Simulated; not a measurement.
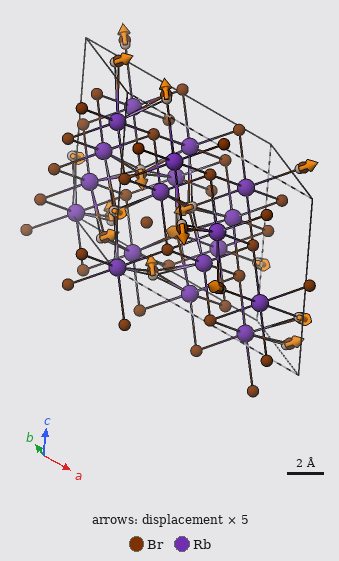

This is a relaxation of a defect cell of composition Rb15Br17 (cell charge +2). The starting structure is drawn faded, the final one solid; orange arrows show the displacements, magnified 5 times.

The picture is a ball-and-stick view of the cell of the calculation (origin shifted), seen slightly off an axis.

Case: Br on a Rb site (a), charge +2, atoms relaxed at the host's cell.

Theory: DFT PBE, scalar-relativistic, plane waves, PAW. (plane-wave cutoff 420 eV; k-point mesh 2 × 2 × 2; occupations gaussian; smearing width 0.01 eV; mesh shifted by (0.5, 0.5, 0.5); no spin polarisation; atoms relaxed in a fixed cell; force threshold 0.025 eV/Å; at most 45 steps)

Which element moves most?

Answer. Bromine: up to 0.26 Å, against 0.04 Å for rubidium.

What did the optimiser do to the structure, and how much energy did it gain?

Answer. After 3 accepted moves (5 points after the start) the energy has fallen by 0.303 eV per cell of the calculation. Largest force component: 0.23 eV/Å at the start, 0.0094 eV/Å at the end. The line search rejected the trial step at point 4 of the run, counted from 0. 1 step only repeated the SCF at the same geometry. The forces were under the threshold at step 2 (counted from 0), but the run went on from there. The largest moves, 0.26 Å, are those of Br atoms. Largest moves by element: Br 0.26 Å, Rb 0.04 Å. The lattice vectors keep their values. Among the contacts that change: Br–Rb 3.796 → 4.061 Å, Br–Rb 3.520 → 3.583 Å, Br–Rb 3.505 → 3.478 Å. Bond angles that change, for instance: Br–Rb–Br 80.5° → 71.2°, Rb–Br–Rb 170.5° → 161.2°, Br–Rb–Br 175.2° → 170.1°. The run took 2.2 min on 4 threads of Arm Neoverse V1, with other jobs on the host, peak memory 2.5 GiB.

Limits of the set-up: the cell is charged, on a uniform background, and energies carry no finite-size correction.
